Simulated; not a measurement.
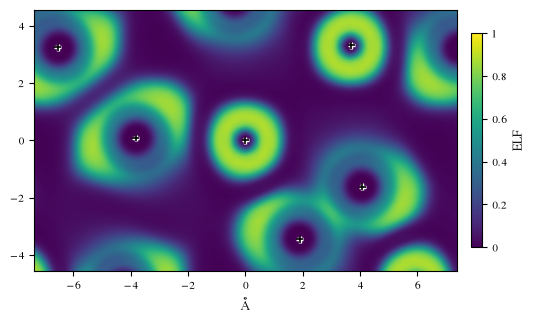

The electron localisation function on a plane through atoms (crosses mark nuclei in the plane).

The calculation used DFT, PBE, plane waves, PAW.

Candidates:
A. InAs, a = 4.24 Å, b = 7.08 Å, c = 4.31 Å, α = 90.00°, β = 118.27°, γ = 90.00°. Space group P2₁; started from the wurtzite prototype, which need not be the ambient phase; changed on purpose from its base cell (shear xy strain -4.0%).
B. RbSb₂, a = 14.07 Å, b = 4.20 Å, c = 8.71 Å, α = 90.00°, β = 105.17°, γ = 90.00°. Space group C2/m; a cell that goes back to a database of computed crystals (as listed there, or changed since), not necessarily the ambient phase; started from the database structure prototype, which need not be the ambient phase.

Question: Which system is this?

Answer: Candidate B: RbSb₂ on the (010) plane of the conventional cell, which holds Rb and Sb. Sb–Sb (2.86 Å): the ELF peaks at about 0.70 between the atoms. Rb–Sb (3.83 Å): the ELF peaks at about 0.65 in the valence shell of Sb, 1.4 Å from its nucleus, and drops to about 0.05 between the two atoms: no localised pair shows between them.

Time and hardware: of two timed runs behind this (PBE single point; inputs of 4 to 6 atoms), the shorter needed 7 s of wall time and the longer 97 s, on 2 to 4 threads of Arm Neoverse N1. The hosts were shared with other jobs. The program was a development build.
